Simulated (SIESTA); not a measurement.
**Ta: 7 runs along one coordinate**

System: Ta (2 atoms in the cell).
Method: Kohn-Sham DFT of a periodic cell, LDA, PseudoDojo 0.4 standard, converted to PSML, no spin polarisation (SIESTA 5.4.2).

The 7 runs differ only in the geometry, by an even scaling of the cell at fixed fractional positions. The structure derives from a Materials Project entry.

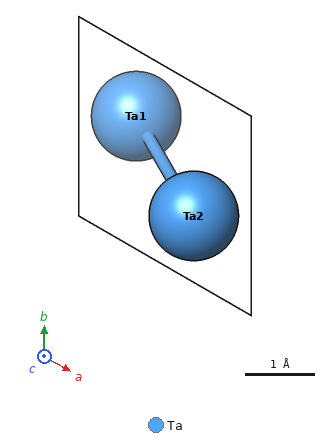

Figure 1. The structure of run 4 (ball-and-stick view of the cell of the calculation, along the c axis; atoms are numbered from 1 in the order of the input). An atom can appear more than once, as a periodic image.

**Input of run 4**
```
SystemName                      Ta
SystemLabel                     Ta
NumberOfSpecies                 1
NumberOfAtoms                   2
%block ChemicalSpeciesLabel
  1  73 Ta
%endblock ChemicalSpeciesLabel

LatticeConstant                 1.0 Ang
%block LatticeVectors
     2.9003720726     0.0000000000     0.0000000000
    -1.4501860363     2.5117958953     0.0000000000
     0.0000000000     0.0000000000     5.1662740000
%endblock LatticeVectors
AtomicCoordinatesFormat         Fractional
%block AtomicCoordinatesAndAtomicSpecies
     0.3333333333     0.6666666667     0.2500000000  1  Ta
     0.6666666667     0.3333333333     0.7500000000  1  Ta
%endblock AtomicCoordinatesAndAtomicSpecies

%block kgrid.MonkhorstPack
   11   0   0  0.0
    0  11   0  0.0
    0   0   5  0.0
%endblock kgrid.MonkhorstPack
XC.Functional                   LDA
XC.Authors                      PW92
PAO.BasisSize                   DZP
PAO.EnergyShift                 0.003 Ry
Mesh.Cutoff                     800 Ry
OccupationFunction              FD
ElectronicTemperature           0.05 eV
MaxSCFIterations                120
SCF.MustConverge                false
SCF.Mixer.Method                Pulay
SCF.Mixer.Weight                0.25
SCF.Mixer.History               8
SCF.DM.Tolerance                5.0e-05
SCF.H.Tolerance                 1.0e-03 eV
WriteForces                     true
Charge.Mulliken                 end
BandLinesScale                  ReciprocalLatticeVectors
%block BandLines
    1    0.000000   0.000000   0.000000  \Gamma
   12    0.500000   0.000000   0.000000  M
    7    0.333333   0.333333   0.000000  K
   13    0.000000   0.000000   0.000000  \Gamma
    6    0.000000   0.000000   0.500000  A
   12    0.500000   0.000000   0.500000  L
    7    0.333333   0.333333   0.500000  H
   13    0.000000   0.000000   0.500000  A
    1    0.500000   0.000000   0.500000  L
    6    0.500000   0.000000   0.000000  M
    1    0.333333   0.333333   0.000000  K
    6    0.333333   0.333333   0.500000  H
%endblock BandLines
%block PAO.Basis
  Ta 5
  n=5 0 2
    3.138 0.000
  n=6 0 2
    7.656 0.000
  n=5 1 2
    3.782 0.000
  n=6 1 1
    7.656
  n=5 2 2
    7.124 0.000
%endblock PAO.Basis
```

Command:
```bash
siesta Ta.fdf > Ta.out 2>&1
```

Run 2 has the same physical settings and fractional positions; its lattice vectors (Å) are:
```
   2.861173    0.000000    0.000000
  -1.430587    2.477849    0.000000
   0.000000    0.000000    5.096451
```

**Results, with one run withheld**

| run | volume per atom (Å³) | free energy per atom, from the lowest run given (meV) | pressure (GPa) |
| --- | --- | --- | --- |
| 1 | 17.689 | 0.00 | 0.32 |
| 2 | 18.066 | ? | ? |
| 3 | 18.442 | 19.74 | −8.40 |
| 4 | 18.819 | 43.89 | −12.11 |
| 5 | 19.195 | 76.37 | −15.46 |
| 6 | 19.571 | 116.37 | −18.50 |
| 7 | 19.948 | 163.12 | −21.25 |

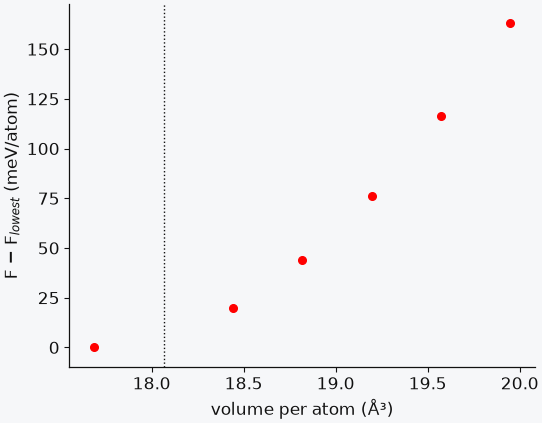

Figure 2. Free energy per atom of the runs given; the dotted line marks run 2.

Fit the runs given and predict run 2.

A cubic polynomial in V^(−2/3) (the Birch–Murnaghan form), fitted to the 6 runs given, misses them by at most 0.05 meV per atom. With x = V^(−2/3) − 0.14084 Å⁻², it reads F = 51.833 − 16421 x + 1.3027e+06 x² − 4.2093e+05 x³ (meV per atom). At run 2 it gives 4.76 meV per atom, and the run itself gives 4.73. The slope of the fit gives a pressure −dF/dV of −4.27 GPa there, and the run prints −4.26 GPa. The fit has its minimum at 17.714 Å³ per atom, where V d²F/dV² gives 225 GPa. Cell shape and fractional positions are held, so this is the stiffness under even scaling; the relaxed bulk modulus wasn't computed.

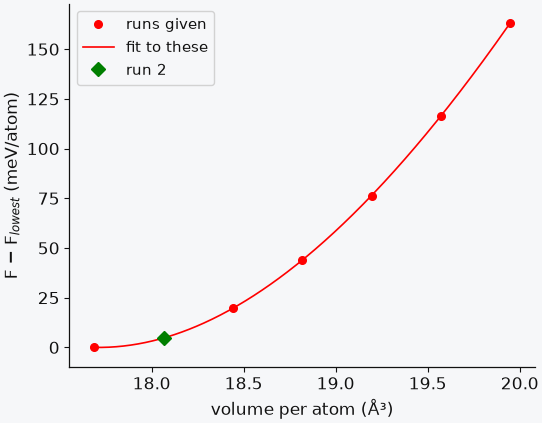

Figure 3. The fit and the withheld run.

**Some lines of the output (run 2)**
```
[...]
outcell: Cell volume (Ang**3)        :     36.1316
stepf: Fermi-Dirac step function
siesta: Etot    =     -3544.475739
siesta: FreeEng =     -3544.493477
        iscf     Eharris(eV)        E_KS(eV)     FreeEng(eV)     dDmax    Ef(eV) dHmax(eV)
siesta: E_KS(eV) =            -3545.1432
siesta: E_KS - E_eggbox =     -3545.1432
siesta: Etot    =     -3545.143217
siesta: FreeEng =     -3545.159694
siesta:         Fermi =      -4.655796
siesta: Cell volume =         36.131561 Ang**3
    Orbital volume contribution        =           2.498176 eV
```

Notes: Points of doubt noted for this run: mulliken charges of long orbitals. Spin–orbit coupling is left out, which matters for Ta. With a small basis of atomic orbitals these values can differ much from converged plane-wave results.

Wall time of the runs with 2 atoms in the input: LDA band structure, 62 s; LDA single point (6 runs), 58 to 69 s each. They ran on one thread of Arm Neoverse V1. The times give a sense of scale, and aren't a controlled comparison. The hosts were shared with other jobs, which can slow a run.
